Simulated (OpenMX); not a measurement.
The calculation's input:

```
System.CurrrentDirectory             ./
System.Name                          Te2Mo
DATA.PATH                            ./DFT_DATA13
level.of.stdout                      1
level.of.fileout                     1
Species.Number                       2
<Definition.of.Atomic.Species
  Te  Te7.0-s3p2d2f1         Te_PBE13
  Mo  Mo7.0-s3p2d2           Mo_PBE13
Definition.of.Atomic.Species>

Atoms.Number                         3
Atoms.SpeciesAndCoordinates.Unit     FRAC
<Atoms.SpeciesAndCoordinates
    1  Te    0.3333333333    0.6666666667    0.1021445500   8.000  8.000
    2  Te    0.3333333333    0.6666666667    0.8978554500   8.000  8.000
    3  Mo    0.0000000000    0.0000000000    0.0000000000   7.000  7.000
Atoms.SpeciesAndCoordinates>

Atoms.UnitVectors.Unit               Ang
<Atoms.UnitVectors
     3.5602328140    0.0000000000    0.0000000000
    -1.7801164070    3.0832520603    0.0000000000
     0.0000000000    0.0000000000   17.5240578200
Atoms.UnitVectors>

scf.XcType                           GGA-PBE
scf.SpinPolarization                 off
scf.ElectronicTemperature            580.226
scf.energycutoff                     500.0
scf.maxIter                          100
scf.EigenvalueSolver                 band
scf.Kgrid                            9 9 3
scf.Mixing.Type                      rmm-diisk
scf.Init.Mixing.Weight               0.05
scf.Min.Mixing.Weight                0.001
scf.Max.Mixing.Weight                0.3
scf.Mixing.History                   25
scf.Mixing.StartPulay                8
scf.criterion                        1.0e-8
scf.stress.tensor                    on
MD.Type                              nomd
```

Command:

```sh
openmx Te2Mo.dat -nt 1 > Te2Mo.std
```

Below, planes, directions and counts refer to the conventional cell (a = 3.56 Å, b = 3.56 Å, c = 17.52 Å, α = 90.00°, β = 90.00°, γ = 120.00°).

Space group P-6m2; a cell that goes back to a database of computed crystals (as listed there, or changed since), not necessarily the ambient phase; not relaxed (largest force 0.7 eV/Å).

Computed with Kohn-Sham DFT of a periodic cell, PBE, OpenMX 2013 PBE set in OpenMX.

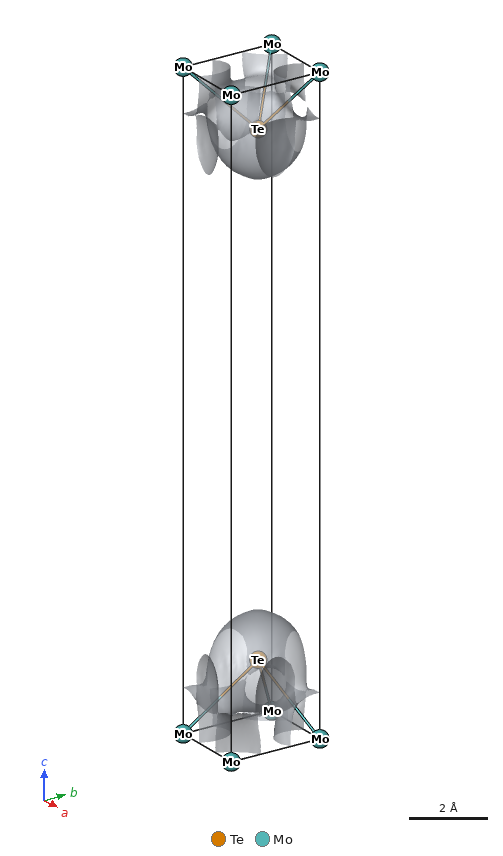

Te2Mo. Isosurface of the valence pseudo-density at 0.3 e/Å³ (grey), seen slightly off an axis. Sticks mark near contacts.

The density is the valence pseudo-density of a pseudopotential calculation; it isn't the true density close to the nuclei.

What does this surface tell about the bonding?

Answer. At this value the density is joined into sheets; it holds about 85 % of the electrons treated as valence. It bridges the shortest Te–Mo (2.73 Å) contacts, where the density stays above the isovalue. On the grid the lowest density along these lines, outside the cores, is 0.42 e/Å³ (Te–Mo, 2.73 Å).

Does the calculation give a band gap?

Answer. It is gapped, with a Kohn–Sham gap of 1.0 eV at the computed k-points, an upper bound to the gap of this method.

Cost: the PBE single point behind this (3 atoms in its input) needed 3.9 min of wall time on one thread of Arm Neoverse N1. The host was shared with other jobs, which can slow a run.
